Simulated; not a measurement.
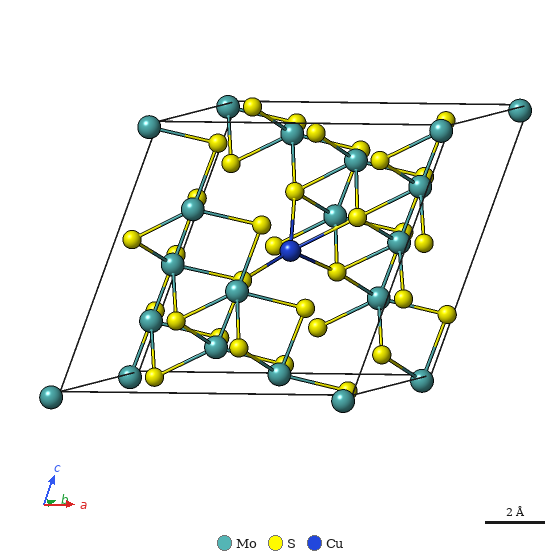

Structure drawing (ball-and-stick), viewed from a general direction. Atoms at the boundary of the supercell (the box) are drawn once for each face, edge or corner they touch. The host is MoS₂, in a cell of 39 sites, and the cell is neutral.

Question: What imperfection does the supercell contain?

Answer: An interstitial copper atom. It is bonded to four S at about 2.3 to 2.6 Å. Some metal-metal contacts may not be counted.

Level of theory and settings: DFT PBE, scalar-relativistic, plane waves, PAW, an energy cutoff of 420 eV, the zone sampled with 2×2×2 points, Gaussian smearing of 0.01 eV, collinear spins.

Question: Does the calculation give a net moment?

Answer: Yes, a net moment of 1.0 μB per cell in this solution.

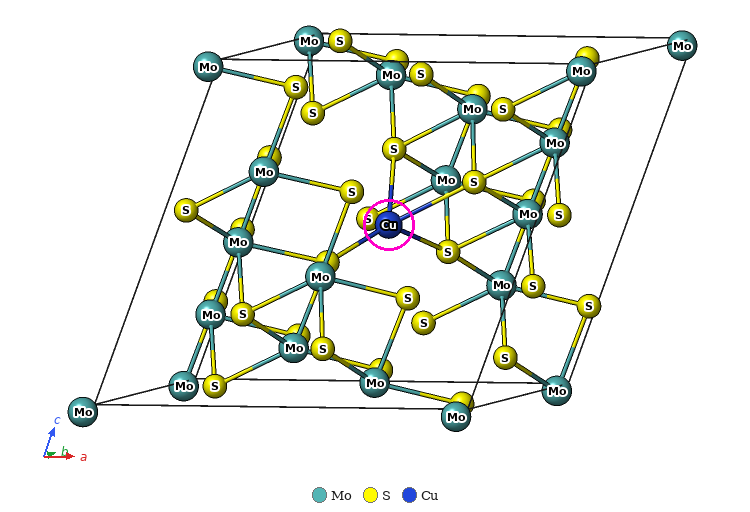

The same cell with a ring at the defect's site.

The atoms were relaxed in the host's cell with DFT PBE, scalar-relativistic, plane waves, PAW.

Run time: the PBE relaxation behind this (40 atoms in its input) took 98 s of wall time on 4 threads of Intel Xeon 6975P-C (Granite Rapids), with a peak memory of 4 GiB. The machine was shared, so the time is rough. The program was a development build.
